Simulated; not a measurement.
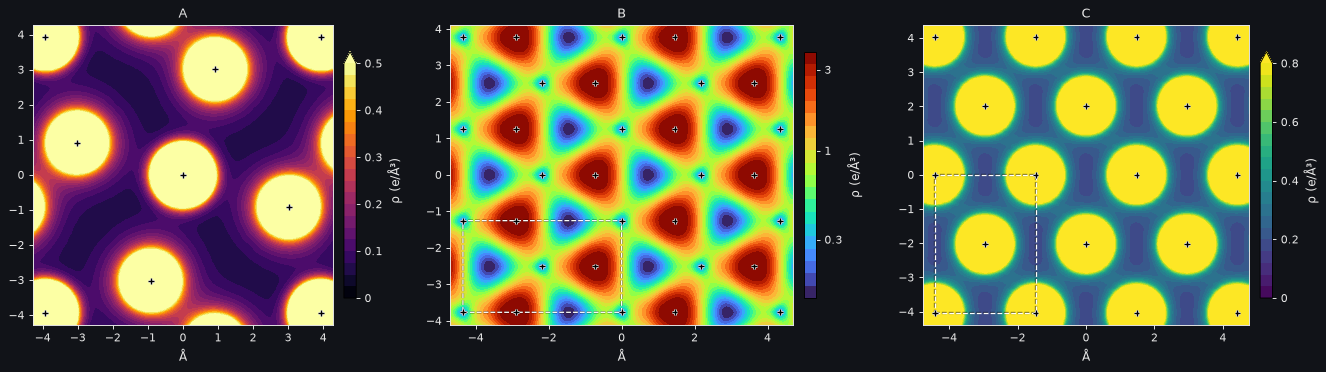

The valence pseudo-density of 3 systems, each on a plane through atoms (crosses mark nuclei in the plane).

Method: DFT PBE, scalar-relativistic, plane waves, PAW.

System 1: Cu, the (101̄) plane of the conventional cell. Space group I4/mmm; a cell that goes back to a database of computed crystals (as listed there, or changed since), not necessarily the ambient phase; computed without spin polarisation.

```cif
data_structure
_symmetry_space_group_name_H-M 'P 1'
_symmetry_Int_Tables_number 1
_cell_length_a 2.9511
_cell_length_b 2.9511
_cell_length_c 2.7591
_cell_angle_alpha 90.000
_cell_angle_beta 90.000
_cell_angle_gamma 90.000
_cell_volume 24.03
loop_
_atom_site_label
_atom_site_type_symbol
_atom_site_fract_x
_atom_site_fract_y
_atom_site_fract_z
_atom_site_occupancy
Cu1 Cu 0.00000 0.00000 0.00000 1
Cu2 Cu 0.50000 0.50000 0.50000 1
```

System 2: Ca₅Zn₃, the (001) plane of the conventional cell. Space group I4/mcm; a cell that goes back to a database of computed crystals (as listed there, or changed since), not necessarily the ambient phase; started from the database_140 prototype, which need not be the ambient phase.

System 3: BN, the (001) plane of the conventional cell. Space group Cm; a cell that goes back to a database of computed crystals (as listed there, or changed since), not necessarily the ambient phase.

```
B N
1.0
    -3.76434    2.18179    0.01209
    -1.25979   -2.17358   -0.00137
     1.87525   -1.08615    4.21059
B N
2 2
Direct
  0.50265 0.50000 0.99341
  0.00265 0.00000 0.99341
  0.83600 0.50001 0.99340
  0.33600 0.00001 0.99340
```

Question: Match each panel to its system.

Answer: Panel A is system 2, Ca₅Zn₃: the plane holds Ca and Zn. Ca–Zn (3.15 Å): the density is about 0.11 e/Å³ at the midpoint. Panel B is system 3, BN: the plane holds B and N. B–N (1.45 Å): ρ at the midpoint is about 1.8 e/Å³. Panel C is system 1, Cu: the plane holds Cu. Cu–Cu (2.50 Å): ρ at the midpoint is about 0.28 e/Å³.

Run times: 3 timed runs behind this (PBE cell relaxation) needed 54 s to 24 min of wall time each, on one thread of Arm Neoverse V1 or Arm Neoverse V2. Launch command of the longest: `dft run input.yaml --threads 1 --pin off --max-ram 2560MiB --backend cpu --events-out ev --progress --plain --runs-dir out`. The hosts were shared, so the times are rough. The program was a development build.
